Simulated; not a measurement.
# Run report: Cs$_{2}$O, geometry relaxation

- system: Cs$_{2}$O (R-3m, 3 atoms in the cell)
- method: DFT PBE + D3(BJ) with three-body term, scalar-relativistic, plane waves, PAW, no spin polarisation

The structure derives from an entry of the Crystallography Open Database. It belongs to a series of runs on one base structure; here: volume × 1.02.

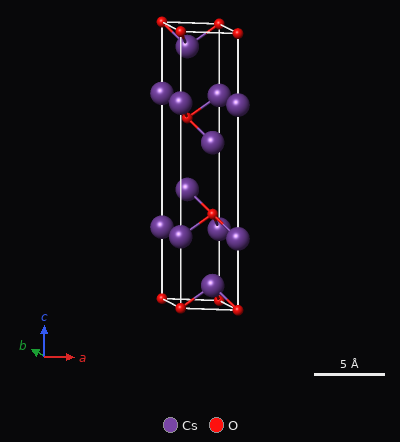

**Figure 1.** The input geometry (ball-and-stick view of the cell 3 times as large as that of the calculation, set on its symmetry axes, seen slightly off an axis). An atom can appear more than once, as a periodic image.

## The input
```yaml
crystal:
  lattice:
    - [2.1110800629, 1.2188326426, 6.7683196451]
    - [-2.1110800629, 1.2188326426, 6.7683196451]
    - [0.0, -2.4376652852, 6.7683196451]
  atoms:
    - { symbol: Cs, position: [0.2582501245, 0.2582501245, 0.2582501245] }
    - { symbol: Cs, position: [0.7417498755, 0.7417498755, 0.7417498755] }
    - { symbol: O, position: [0.0, 0.0, 0.0] }
basis:
  ecutwfc: 420
  ecutrho_ratio: 4
kpoints:
  mp_grid: { grid: [6, 6, 6] }
hamiltonian:
  xc: pbe
  dispersion: d3bjatm
scf:
  occupations: { method: gaussian, width: 0.05 }
output:
  forces: true
  stress: true
  eigenvalues: true
relax:
  f_tol: 0.01
  max_steps: 40
  cell: { stress_tol: 0.1, fix: [volume] }
```

Machine: 4 threads of Arm Neoverse V1, 24 GiB of memory available, shared host.

Launch command:
```bash
dft run input.yaml --threads 4 --pin off --max-ram 8192MiB --backend cpu --events-out ev --progress --plain --runs-dir out
```

## What the program printed
```
basis.fft_grid_basis auto: the FFT boxes are laid along the combinations [[1, 0, -1], [0, 1, -1], [0, 0, 1]] of the cell's own vectors, 4.222, 4.222 and 7.194 Å long. The dense box has 30×30×50 points. Along the cell's own vectors, as sized, it would have 50×50×50, 2.78 times as many. Of the 12 symmetry operations that the crystal satisfies within crystal.symmetry.tolerance (time reversal apart; of a slab, those that keep its plane) the dense box along the cell's own vectors carries 12, and the one as laid loses 8 of those. basis.fft_grid_basis: typed keeps the cell's own vectors: state it where this run's energies or levels are differenced outside the engine with another run's, or held beside a run that keeps those vectors.
Engine: dft, aarch64-unknown-linux-gnu
Pseudopotentials: kind: paw
Pseudopotential: Cs, paw, valence charge 9, recommended cutoff 420 eV (normal), Cs.paw
Pseudopotential: O, paw, valence charge 6, recommended cutoff 420 eV (normal), O.paw
Functional definition: PBE
  parameter kappa = 0.804
  parameter beta = 0.06672455060314922
  exchange = pbe_x(kappa = kappa, mu = beta*pi^2/3)
  correlation = pbe_c(beta = beta)
Crystal: 3 atoms, lattice volume = 104.491 Å³
Basis set: ecut = 420 eV, 2009 PW (Γ), FFT grids on a1−a3, a2−a3, a3, exchange–correlation on 60×60×100 points (8 copies of the dense FFT grid, shifted against one another)
Bands: 16, of which v1, the nominal top of the filled ones, is band 12 counted from 1 (11 counted from 0)
Symmetry: 12 space group operations
Space group: R-3m (ITA 166), of the structure as read, at distance tolerance 4.7e-5 Å
k-points: 32 of 216
Non-local potential: Cs, projectors of the file, l = 0: 3, l = 1: 2, l = 2: 2, l = 3: 2
Non-local potential: O, projectors of the file, l = 0: 2, l = 1: 2, l = 2: 1
PAW form: soft (Blöchl's): semilocal exchange-correlation on the pseudo side does not see the compensation charge
PAW one-centre angular grid: Cs, 194 points (default); XC on 64 Gauss nodes
PAW one-centre angular grid: O, 110 points (default); XC on 64 Gauss nodes
Initial density: superposition of atomic densities (neutral atoms: chi_scale 0, normalization atom), corrected by the library's trained network
Initial wavefunctions: pseudopotential atomic-orbital guess
Functional: x = pbe(κ = 0.804, μ = 0.2195149727645171), c = pbe(β = 0.06672455060314922)
SCF iter   1: F=—  HF=-11909.895770 eV  |F-HF|=—  |Δ(HF+E_count)|=         —  Δρ=4.02e-3  dr2=2.62e-2  ethr=1.77e-3  ⟨swp⟩=8.5  Hψ=3193  notcnv=0
preconditioner: auto → Resta (q_TF=auto, 2.135 Å⁻¹)  ε∞=3.6  [insulator: Δε(μ)=0.806 eV  Ē_g=10.043 eV  σ=0.050 eV  W_gap=1.00  n_scr=22 (ndim 8)  ℏωp=16.2 eV  f_vac=0.074  D(μ)=0.00/eV (n_scr^D=0)  ε∞_Penn≈3.6]
SCF iter   2: F=—  HF=-11909.893980 eV  |F-HF|=—  |Δ(HF+E_count)|=   1.79e-3  Δρ=4.07e-3  dr2=1.42e-2  ethr=1.09e-4  ⟨swp⟩=2.0  Hψ=1209  notcnv=0
SCF iter   3: F=—  HF=-11909.891705 eV  |F-HF|=—  |Δ(HF+E_count)|=   2.28e-3  Δρ=7.83e-4  dr2=1.32e-3  ethr=5.92e-5  ⟨swp⟩=2.0  Hψ=805  notcnv=0
SCF iter   4: F=—  HF=-11909.891738 eV  |F-HF|=—  |Δ(HF+E_count)|=   3.28e-5  Δρ=2.84e-4  dr2=1.62e-4  ethr=5.49e-6  ⟨swp⟩=2.0  Hψ=861  notcnv=0
SCF iter   5: F=—  HF=-11909.891716 eV  |F-HF|=—  |Δ(HF+E_count)|=   2.21e-5  Δρ=1.33e-4  dr2=2.96e-5  ethr=6.74e-7  ⟨swp⟩=2.3  Hψ=751  notcnv=0
SCF iter   6: F=—  HF=-11909.891720 eV  |F-HF|=—  |Δ(HF+E_count)|=   3.87e-6  Δρ=2.45e-5  dr2=2.09e-6  ethr=1.23e-7  ⟨swp⟩=2.1  Hψ=786  notcnv=0
SCF iter   7: F=—  HF=-11909.891721 eV  |F-HF|=—  |Δ(HF+E_count)|=   1.18e-6  Δρ=1.08e-5  dr2=3.90e-7  ethr=8.70e-9  ⟨swp⟩=2.0  Hψ=785  notcnv=0
SCF iter   8: F=-11909.891721 eV  HF=-11909.891721 eV  |F-HF|=2.96e-10  |Δ(HF+E_count)|=   7.26e-8  Δρ=1.64e-6  dr2=5.91e-9  ethr=4.17e-10  ⟨swp⟩=6.0  Hψ=2576  notcnv=0
SCF 1 converged in 8 iterations: F = -11909.891721 eV  dr2 = 5.91e-9
  greatest PAW one-centre occupation: 0.928 electrons in one spin orbital (limit 2), on the Cs atom at site 1 (counted from 0), in its partial waves of l = 0
relax step   1: F+E_penalty+E_count = -11909.89172085 eV  Δ(F+E_penalty+E_count) = +0.000e0 eV  max|allowed force component| = 7.671e-2 eV/Å  Δτ_max = 0.0000 Å  P = -0.416 GPa  Ω = 104.491 Å³  fix = [volume]  reactions: volume -0.416 GPa  (8 SCF iters, dr2 threshold 1.00e-7 eV, accepted)
Initial density: handed on by an earlier stage of this run
Initial wavefunctions: those handed on with the density
iter 1 solved again at ethr=4.77e-4 eV; its pass at ethr=3.10e-3 eV (dr2=1.15e-1 eV) is discarded
SCF iter   1: F=—  HF=-11909.895774 eV  |F-HF|=—  |Δ(HF+E_count)|=         —  Δρ=6.67e-3  dr2=1.03e-1  ethr=4.77e-4  ⟨swp⟩=1.0  Hψ=3248  notcnv=0
preconditioner: auto → Resta (q_TF=auto, 2.135 Å⁻¹)  ε∞=3.5  [insulator: Δε(μ)=1.159 eV  Ē_g=10.258 eV  σ=0.050 eV  W_gap=1.00  n_scr=22 (ndim 8)  ℏωp=16.2 eV  f_vac=0.088  D(μ)=0.00/eV (n_scr^D=0)  ε∞_Penn≈3.5]
SCF iter   2: F=—  HF=-11909.882253 eV  |F-HF|=—  |Δ(HF+E_count)|=   1.35e-2  Δρ=6.19e-3  dr2=3.81e-2  ethr=4.29e-4  ⟨swp⟩=2.0  Hψ=737  notcnv=0
SCF iter   3: F=—  HF=-11909.876091 eV  |F-HF|=—  |Δ(HF+E_count)|=   6.16e-3  Δρ=1.43e-3  dr2=6.69e-3  ethr=1.59e-4  ⟨swp⟩=2.0  Hψ=963  notcnv=0
SCF iter   4: F=—  HF=-11909.874697 eV  |F-HF|=—  |Δ(HF+E_count)|=   1.39e-3  Δρ=4.25e-4  dr2=5.35e-4  ethr=2.79e-5  ⟨swp⟩=2.0  Hψ=780  notcnv=0
SCF iter   5: F=—  HF=-11909.874600 eV  |F-HF|=—  |Δ(HF+E_count)|=   9.73e-5  Δρ=8.76e-5  dr2=3.52e-5  ethr=2.23e-6  ⟨swp⟩=2.1  Hψ=821  notcnv=0
SCF iter   6: F=—  HF=-11909.874596 eV  |F-HF|=—  |Δ(HF+E_count)|=   4.29e-6  Δρ=2.08e-5  dr2=6.09e-7  ethr=1.46e-7  ⟨swp⟩=2.2  Hψ=748  notcnv=0
SCF iter   7: F=-11909.874597 eV  HF=-11909.874597 eV  |F-HF|=4.89e-8  |Δ(HF+E_count)|=   1.41e-6  Δρ=5.57e-6  dr2=3.61e-8  ethr=1.25e-9  ⟨swp⟩=6.3  Hψ=2766  notcnv=0
SCF 2 converged in 7 iterations: F = -11909.874597 eV  dr2 = 3.61e-8
relax step   2: F+E_penalty+E_count = -11909.87459698 eV  Δ(F+E_penalty+E_count) = +1.712e-2 eV  max|allowed force component| = 2.970e-1 eV/Å  Δτ_max = 0.0784 Å  P = +0.633 GPa  Ω = 104.491 Å³  energy of the carried Pulay correction = +3.243e-15 eV  fix = [volume]  (7 SCF iters, dr2 threshold 3.00e-7 eV, rejected (line search))
iter 1 solved again at ethr=2.87e-4 eV; its pass at ethr=3.10e-3 eV (dr2=6.89e-2 eV) is discarded
SCF iter   1: F=—  HF=-11909.908193 eV  |F-HF|=—  |Δ(HF+E_count)|=         —  Δρ=5.81e-3  dr2=8.09e-2  ethr=2.87e-4  ⟨swp⟩=1.0  Hψ=3214  notcnv=0
eigensolver tolerance schedule calibrated: the retry pair's looser diagonalisation under-reported the residual by θ = 0.15 (0.14/decade); ethr = c·dr2/N_el runs at the constant in force after the calibration composes with the one it found (an armed cap, an earlier calibration), c = 4.8e-2
preconditioner: auto → Resta (q_TF=auto, 2.135 Å⁻¹)  ε∞=3.6  [insulator: Δε(μ)=0.697 eV  Ē_g=9.980 eV  σ=0.050 eV  W_gap=1.00  n_scr=22 (ndim 8)  ℏωp=16.2 eV  f_vac=0.072  D(μ)=0.00/eV (n_scr^D=0)  ε∞_Penn≈3.6]
SCF iter   2: F=—  HF=-11909.900088 eV  |F-HF|=—  |Δ(HF+E_count)|=   8.11e-3  Δρ=5.94e-3  dr2=3.49e-2  ethr=1.63e-4  ⟨swp⟩=2.0  Hψ=961  notcnv=0
SCF iter   3: F=—  HF=-11909.894156 eV  |F-HF|=—  |Δ(HF+E_count)|=   5.93e-3  Δρ=1.10e-3  dr2=4.27e-3  ethr=7.04e-5  ⟨swp⟩=2.0  Hψ=1160  notcnv=0
SCF iter   4: F=—  HF=-11909.893190 eV  |F-HF|=—  |Δ(HF+E_count)|=   9.66e-4  Δρ=3.28e-4  dr2=3.08e-4  ethr=8.62e-6  ⟨swp⟩=2.3  Hψ=782  notcnv=0
SCF iter   5: F=—  HF=-11909.893125 eV  |F-HF|=—  |Δ(HF+E_count)|=   6.51e-5  Δρ=5.12e-5  dr2=5.48e-6  ethr=6.21e-7  ⟨swp⟩=2.0  Hψ=868  notcnv=0
SCF iter   6: F=—  HF=-11909.893122 eV  |F-HF|=—  |Δ(HF+E_count)|=   2.97e-6  Δρ=1.58e-5  dr2=3.99e-7  ethr=1.11e-8  ⟨swp⟩=2.0  Hψ=800  notcnv=0
SCF iter   7: F=—  HF=-11909.893123 eV  |F-HF|=—  |Δ(HF+E_count)|=   9.01e-7  Δρ=3.07e-6  dr2=1.86e-8  ethr=8.03e-10  ⟨swp⟩=2.0  Hψ=895  notcnv=0
SCF iter   8: F=—  HF=-11909.893123 eV  |F-HF|=—  |Δ(HF+E_count)|=   4.68e-8  Δρ=6.37e-7  dr2=8.11e-10  ethr=3.76e-11  ⟨swp⟩=2.0  Hψ=890  notcnv=0
SCF iter   9: F=-11909.893123 eV  HF=-11909.893123 eV  |F-HF|=8.91e-11  |Δ(HF+E_count)|=   1.90e-9  Δρ=1.20e-7  dr2=2.65e-11  ethr=1.00e-12  ⟨swp⟩=5.3  Hψ=2013  notcnv=0
SCF 3 converged in 9 iterations: F = -11909.893123 eV  dr2 = 2.65e-11
relax step   3: F+E_penalty+E_count = -11909.89312291 eV  Δ(F+E_penalty+E_count) = -1.402e-3 eV  max|allowed force component| = 4.820e-4 eV/Å  Δτ_max = 0.0170 Å  P = -0.203 GPa  Ω = 104.491 Å³  fix = [volume]  reactions: volume -0.203 GPa  (9 SCF iters, accepted)
Initial wavefunctions: pseudopotential atomic-orbital guess (no wavefunctions were taken with the density)
iter 1 solved again at ethr=1.35e-5 eV; its pass at ethr=3.10e-3 eV (dr2=3.24e-3 eV) is discarded
SCF iter   1: F=—  HF=-11909.893086 eV  |F-HF|=—  |Δ(HF+E_count)|=         —  Δρ=2.50e-5  dr2=2.97e-7  ethr=1.35e-5  ⟨swp⟩=2.0  Hψ=4068  notcnv=0
eigensolver tolerance schedule: the retry pair's looser diagonalisation over-reported the residual by 10906.30 of it (diagonalisation noise at an unbounded share of the residual, at the tolerance the schedule requests for it); recorded, not acted on — ethr = c·dr2/N_el stays at c = 1.0e-1
preconditioner: auto → Resta (q_TF=auto, 2.135 Å⁻¹)  ε∞=3.6  [insulator: Δε(μ)=0.921 eV  Ē_g=10.092 eV  σ=0.050 eV  W_gap=1.00  n_scr=22 (ndim 8)  ℏωp=16.2 eV  f_vac=0.070  D(μ)=0.00/eV (n_scr^D=0)  ε∞_Penn≈3.6]
SCF iter   2: F=—  HF=-11909.893103 eV  |F-HF|=—  |Δ(HF+E_count)|=   1.73e-5  Δρ=3.07e-5  dr2=9.72e-7  ethr=1.24e-9  ⟨swp⟩=3.1  Hψ=1107  notcnv=0
SCF iter   3: F=—  HF=-11909.893104 eV  |F-HF|=—  |Δ(HF+E_count)|=   1.46e-6  Δρ=1.21e-5  dr2=9.93e-8  ethr=1.24e-9  ⟨swp⟩=2.0  Hψ=825  notcnv=0
SCF iter   4: F=—  HF=-11909.893107 eV  |F-HF|=—  |Δ(HF+E_count)|=   3.12e-6  Δρ=1.81e-6  dr2=2.26e-10  ethr=4.14e-10  ⟨swp⟩=2.0  Hψ=608  notcnv=0
SCF iter   5: F=-11909.893108 eV  HF=-11909.893108 eV  |F-HF|=2.73e-11  |Δ(HF+E_count)|=   1.57e-7  Δρ=2.80e-7  dr2=9.33e-11  ethr=1.00e-12  ⟨swp⟩=5.3  Hψ=2199  notcnv=0
SCF 4 converged in 5 iterations: F = -11909.893108 eV  dr2 = 9.33e-11
relax step   4: F+E_penalty+E_count = -11909.89310762 eV  Δ(F+E_penalty+E_count) = +1.529e-5 eV  max|allowed force component| = 4.932e-4 eV/Å  Δτ_max = 0.0000 Å  P = -0.203 GPa  Ω = 104.491 Å³  fix = [volume]  reactions: volume -0.203 GPa  stress off target by 8.28e-2 GPa on what of the cell is left free  SCF on the basis re-selected at this cell (its energy is not comparable with the rows above)  (5 SCF iters)
```

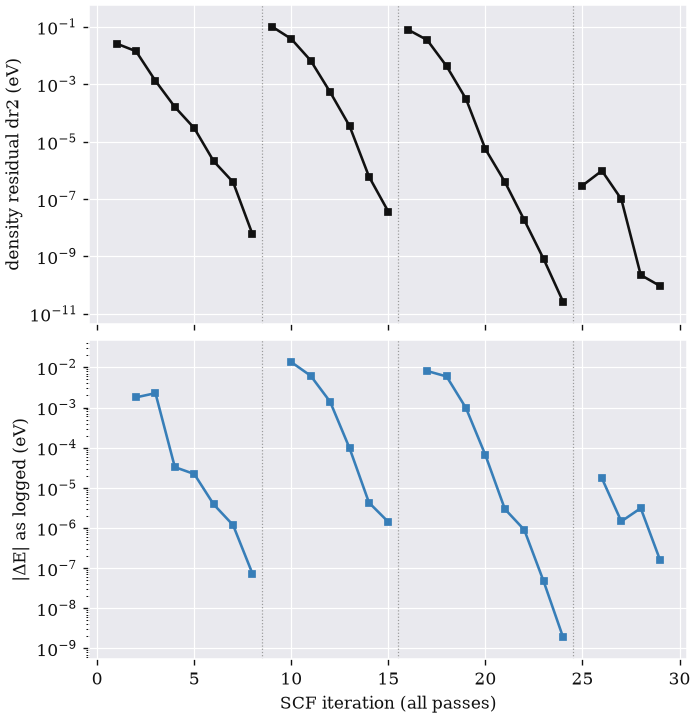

**Figure 2.** Convergence of the self-consistent field: density residual dr2 and size of the energy change against the SCF iteration. The dotted lines part the SCF passes of the relaxation: geometry steps, rejected trials and re-solves on a re-selected basis. The passes take 8, 7, 9 and 5 iterations.

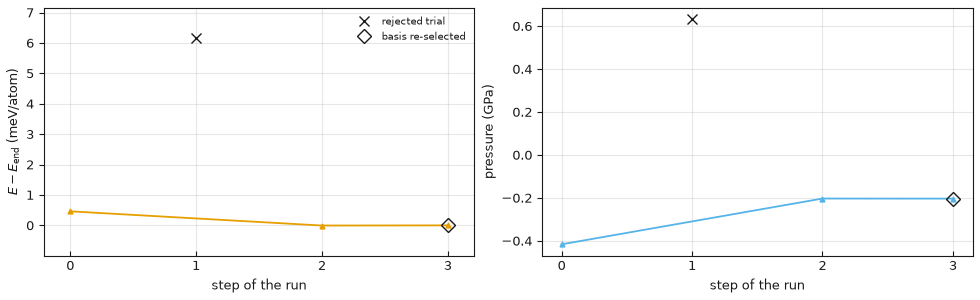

**Figure 3.** Progress of the relaxation, step by step (the first geometry is step 0 here and step 1 in the log).

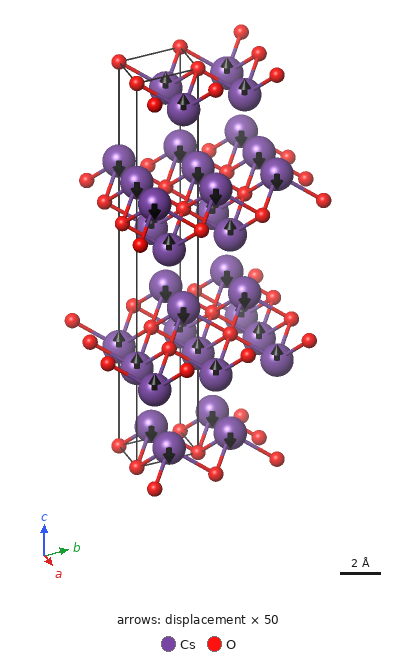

**Figure 4.** The starting structure with the displacements as black arrows, magnified 50 times (ball-and-stick view of the cell 3 times as large as that of the calculation, set on its symmetry axes, repeated 2 × 2 × 1, with bonded neighbours outside it, seen slightly off an axis). The largest moves relative to the cell, 0.017 Å, are those of Cs1 and Cs2. O stays in place. The drawn cell changes at constant volume: a = b 4.222 → 4.218 Å (−0.1 %), c 20.305 → 20.344 Å (+0.2 %). Among the contacts that change: Cs1–O3 2.875 → 2.866 Å. The space group stays R-3m (No. 166). The energy falls by 0.5 meV per atom in 2 geometry steps. Largest force component: 0.077 eV/Å at the start, 0.00049 eV/Å at the end. The pressure goes from −0.42 to −0.20 GPa. The line search rejected the trial step at point 1 (counted from 0) and went back. A last SCF at the same geometry on a re-selected plane-wave basis shifts the energy by +0.0 meV per atom. (Atoms are counted from 1 in the order of the input.)

```
basis re-selected at this cell: Δ(F+E_penalty+E_count) = +1.529e-5 eV, ΔP = -0.000 GPa vs the last step (what re-selecting the basis moved, of the pressure what is left beyond the Pulay correction that the steps carried, after the strain that the cell walked since its last selection, with what the two solves' SCF thresholds leave and, on support functions, any second-order correction that the steps lacked; it is no measure of the basis error at this ecutwfc). This SCF's stress stands 8.28e-2 GPa from its target on what of the cell is left free (relax.cell.stress_tol is 1.00e-1 GPa) and its largest allowed force component is 4.93e-4 eV/Å (relax.f_tol is 1.00e-2 eV/Å): within both
SCF converged after 5 iterations
Free energy (F): -11909.893108 eV
Harris-Foulkes:  -11909.893108 eV  (|F-HF|=2.73e-11)
Internal energy: -11909.893108 eV  (E = F + TS)
E sigma→0 (E₀):  -11909.893108 eV
Fermi energy:    6.307101 eV
--- Per-component energies (eV) ---
  E_band       = -75.617070
  E_kinetic    = 461.027814
  E_local      = -1045.952511  (includes V_loc(G=0)·N_el)
  E_nonlocal   = 108.687363
  E_hartree    = 413.536658
  E_xc         = -424.725057
  E_vxc        = -350.249218  (∫ρ·V_xc dr)
  E_paw        = -10290.782797  (= ΣΔE_a)
  E_vpaw       = -76.205919  (= ΣTr[D̂ρ^β])
  E_aug_tail   = 0.002354  (compensation charges beyond the density's cutoff)
  E_ewald      = -1131.209778
  E_disp       = -0.477153  (pairwise vdW)
  E_smearing   = -0.000000  (= −TS)
  E_closure    = 0.000000  (closes the sum)
  Σ components = -11909.893108   (vs F -11909.893108, Δ=0.00e0)
--- Forces (eV/Å), atoms counted from 1 ---
  atom   1  Cs     0.00000000     0.00000000     0.00049322
  atom   2  Cs    -0.00000000    -0.00000000    -0.00049322
  atom   3  O      0.00000000     0.00000000     0.00000000
  max |Σ_I F_I| component: 4.34e-19 eV/Å
--- Stress (GPa, compression-positive) ---
       -0.244678       0.000000      -0.000000
        0.000000      -0.244678      -0.000000
       -0.000000      -0.000000      -0.120513
  P = ⅓ Tr σ = -0.2033 GPa (-2.033 kbar)
--- Band table (eV; the first three rows and the last of 32) ---
  k-point 0: bands = ["-15.7429", "-15.4685", "-8.7932", "-2.9620", "-2.0337", "-2.0337", "-1.8664", "-1.8638", "-1.8638", "4.9994", "5.3186", "5.3186", "6.7660", "9.4798", "10.8836", "10.8836"]
  k-point 1: bands = ["-15.6923", "-15.4548", "-8.8248", "-2.9582", "-2.3439", "-2.1260", "-2.0207", "-1.9084", "-1.9026", "5.1673", "5.3301", "5.4103", "7.4146", "9.5695", "10.2308", "10.8360"]
  k-point 2: bands = ["-15.5775", "-15.4376", "-8.8981", "-2.9475", "-2.6989", "-2.3983", "-2.2888", "-2.0941", "-2.0077", "5.2956", "5.5628", "5.7041", "8.1483", "9.3408", "10.0930", "10.1722"]
  k-point 31: bands = ["-15.6952", "-15.5210", "-8.7834", "-2.4676", "-2.4515", "-1.9865", "-1.9865", "-1.9142", "-1.9142", "4.9379", "5.3303", "5.3303", "7.9044", "8.8404", "10.1639", "11.1985"]
--- Relaxed structure (3 steps of the walk, 2 accepted, 1 SCFs on fresh bases) ---
  F+E_penalty+E_count = -11909.89310762 eV   max|allowed force component| = 4.932e-4 eV/Å   (the final SCF, on the basis selected at the relaxed cell)
  cell:  # Å, volume = 104.4915 Å³
    - [2.10904423512202, 1.2176572568805266, 6.781392660192527]
    - [-2.10904423512202, 1.2176572568805266, 6.781392660192527]
    - [4.835655061998701e-19, -2.4353145137610532, 6.781392660192527]
  atoms:
    - { symbol: Cs, position: [0.2590858158811897, 0.2590858158811897, 0.2590858158811897] }
    - { symbol: Cs, position: [0.7409141841188105, 0.7409141841188105, 0.7409141841188105] }
    - { symbol: O, position: [-2.424552252723698e-36, -1.791013348268531e-36, -2.1077828004961145e-36] }
```

## Trajectory as extended XYZ (Å, eV, eV/Å), 4 frames, from step=1 to step=4
```
3
Lattice="2.1111 1.2188 6.7683 -2.1111 1.2188 6.7683 0.0000 -2.4377 6.7683" Properties=species:S:1:pos:R:3:forces:R:3 step=1 energy=-11909.89172 pressure_GPa=-0.42
Cs    0.0000    0.0000    5.2438    0.0000   0.0000   0.0767
Cs    0.0000    0.0000   15.0612    0.0000   0.0000  -0.0767
O     0.0000    0.0000    0.0000    0.0000   0.0000   0.0000
3
Lattice="2.1102 1.2183 6.7739 -2.1102 1.2183 6.7739 0.0000 -2.4367 6.7739" Properties=species:S:1:pos:R:3:forces:R:3 step=2 energy=-11909.87460 pressure_GPa=0.63 accepted=F
Cs    0.0000    0.0000    5.3266    0.0000   0.0000  -0.2970
Cs    0.0000    0.0000   14.9951    0.0000   0.0000   0.2970
O     0.0000    0.0000    0.0000    0.0000   0.0000   0.0000
3
Lattice="2.1090 1.2177 6.7814 -2.1090 1.2177 6.7814 0.0000 -2.4353 6.7814" Properties=species:S:1:pos:R:3:forces:R:3 step=3 energy=-11909.89312 pressure_GPa=-0.20
Cs    0.0000    0.0000    5.2709    0.0000   0.0000   0.0005
Cs    0.0000    0.0000   15.0733    0.0000   0.0000  -0.0005
O     0.0000    0.0000    0.0000    0.0000   0.0000   0.0000
3
Lattice="2.1090 1.2177 6.7814 -2.1090 1.2177 6.7814 0.0000 -2.4353 6.7814" Properties=species:S:1:pos:R:3:forces:R:3 step=4 energy=-11909.89311 pressure_GPa=-0.20
Cs    0.0000    0.0000    5.2709    0.0000   0.0000   0.0005
Cs    0.0000    0.0000   15.0733    0.0000   0.0000  -0.0005
O     0.0000    0.0000    0.0000    0.0000   0.0000   0.0000
```

## Key numbers

- outcome: converged
- space group (tolerance 0.01 Å): R-3m (166)
- electrons treated: 24
- free energy: −11909.8931 eV
- dispersion energy: −0.4772 eV
- Fermi energy: 6.307 eV
- gap on the k-point mesh: 0.92 eV
- pressure: −0.20 GPa
- final volume: 104.49 Å³
- largest force (length of the vector) at the end: under 0.001 eV/Å
- final cell: a = 7.205 Å, b = 7.205 Å, c = 7.205 Å, α = 34.04°, β = 34.04°, γ = 34.04°
- wall time: 4.6 s (CPU time 17 s)
- peak memory: 0.42 GiB
